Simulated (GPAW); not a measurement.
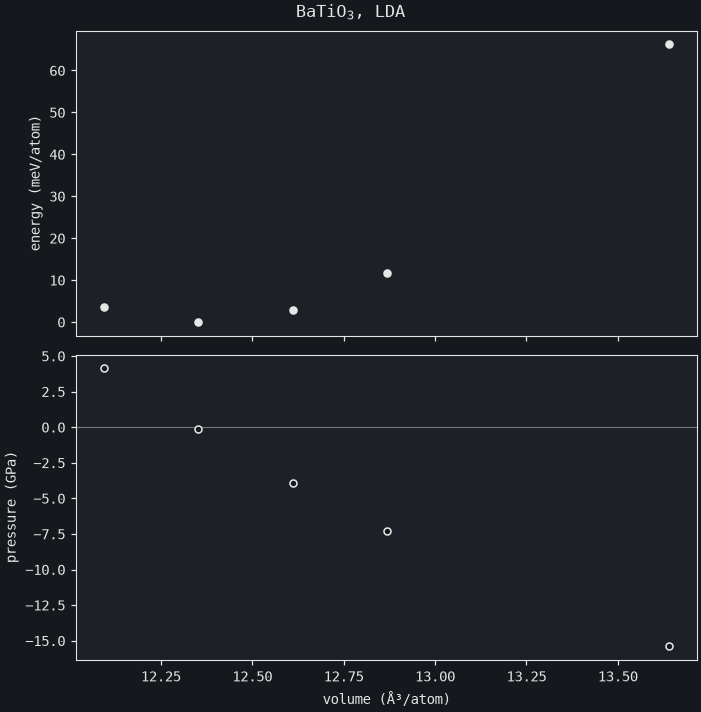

The figure shows the energy and pressure against volume for BaTiO₃, space group Amm2 (No. 38).

Cell as given: a = 3.986 Å, b = 4.018 Å, c = 4.018 Å, α = 89.83°, β = 90.00°, γ = 90.00°; 5 atoms.

Computed with GPAW 26.7.0: PAW DFT in plane waves, on a grid or in atomic orbitals, no spin polarisation; energies at scaled volumes of the given cell, shape and fractions fixed, counted from the fit's minimum, third-order Birch-Murnaghan fit. Level: LDA.

```
         setting                                 value
          k mesh                                 5×5×5
     occupations                           Fermi–Dirac
  smearing width                               0.05 eV
      potentials  GPAW PAW data sets (gpaw data 1.2.1)
     wave cutoff                                800 eV
program settings                              basis pw
```

The points at volume 13.12 Å³/atom and 13.38 Å³/atom are left out of the plot. What values does the calculation give there?

```json
{"volume (Å³/atom)": "13.12", "energy (meV/atom)": "25.40", "pressure (GPa)": "-10.30"}
{"volume (Å³/atom)": "13.38", "energy (meV/atom)": "43.78", "pressure (GPa)": "-12.98"}
```

Limits of the calculation: the atomic fractions, and in a volume scan the shape, are frozen while scaling, which makes layered, chain and framework solids too stiff.

Cost: the LDA equation of state behind this (5 atoms in its input) needed 6.3 min (wall time) on one thread of Arm Neoverse V2. The host was shared, so the time is rough.
